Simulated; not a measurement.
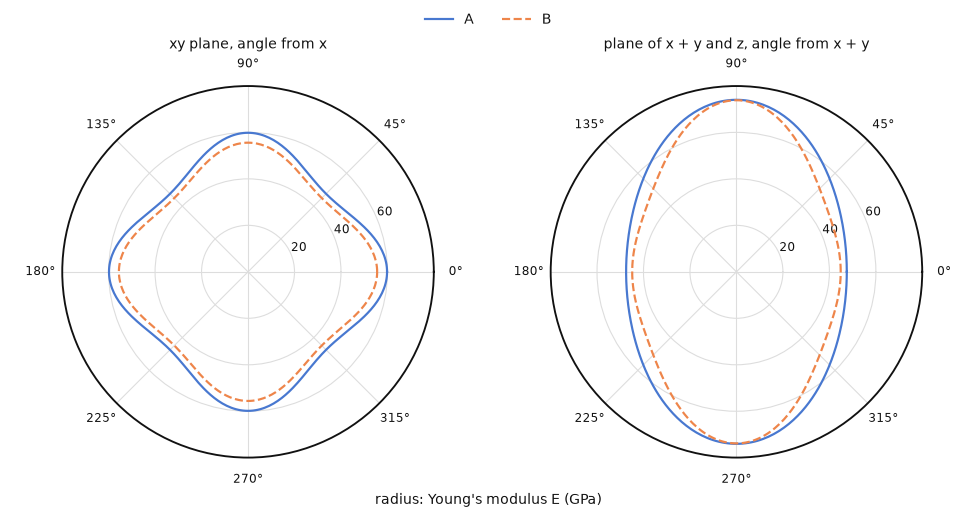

The figure compares two calculations of the directional Young's modulus. The first is for SiO₂, space group I-42d (No. 122).

Structure:
```yaml
crystal:
  lattice:
    - [-2.46327, 2.46327, 3.64208]
    - [2.46327, -2.46327, 3.64208]
    - [2.46327, 2.46327, -3.64208]
  atoms:
    - { symbol: Si, position: [0.00000, 0.00000, 0.00000] }
    - { symbol: Si, position: [0.75000, 0.25000, 0.50000] }
    - { symbol: O, position: [0.97420, 0.62500, 0.84920] }
    - { symbol: O, position: [0.37500, 0.22420, 0.34920] }
    - { symbol: O, position: [0.77580, 0.12500, 0.15080] }
    - { symbol: O, position: [0.87500, 0.02580, 0.65080] }
```

Computed with an electronic-structure code: elastic stress-strain coefficients at zero temperature from small strains of the given cell, Voigt order xx yy zz yz xz xy, Cartesian axes of the cell vectors; plane waves with PAW datasets, Γ-centred k mesh. Level: LDA, no spin polarisation.

- wave cutoff: 420 eV
- k mesh: 8×8×8
- occupations: fixed
- ions: relaxed
- strain amplitude: 0.002

In the second, the level changes from LDA to PBEsol, and the cell is that level's own (15.19 against 14.73 Å³/atom). The second calculation uses k mesh 6×6×6.

Which of A and B is the second calculation, and what did the change do?

A. The bulk modulus rises from 21.7 to 23.4 GPa (+7.8 %), the shear modulus rises from 27.8 to 29.6 GPa (+6.5 %), the least Young's modulus over all directions rises from 44.9 to 47.5 GPa (+5.8 %) and the largest hardly changes (73.8 and 74.0 GPa).

Wall times with 6 atoms in the input: PBEsol elastic-constant run, 3.2 min on 2 threads of AMD EPYC 7B13 (Zen 3); LDA elastic-constant run, 8.6 min on 2 threads of Intel Xeon Platinum 8259CL (Skylake/Cascade Lake). Launch command of the longer: `dft run input.yaml --threads 2 --pin off --max-ram 6144MiB --backend cpu --events-out ev --progress --plain --runs-dir out`. Each time covers all that its run computed. The hosts were shared with other jobs. The program was a development build.
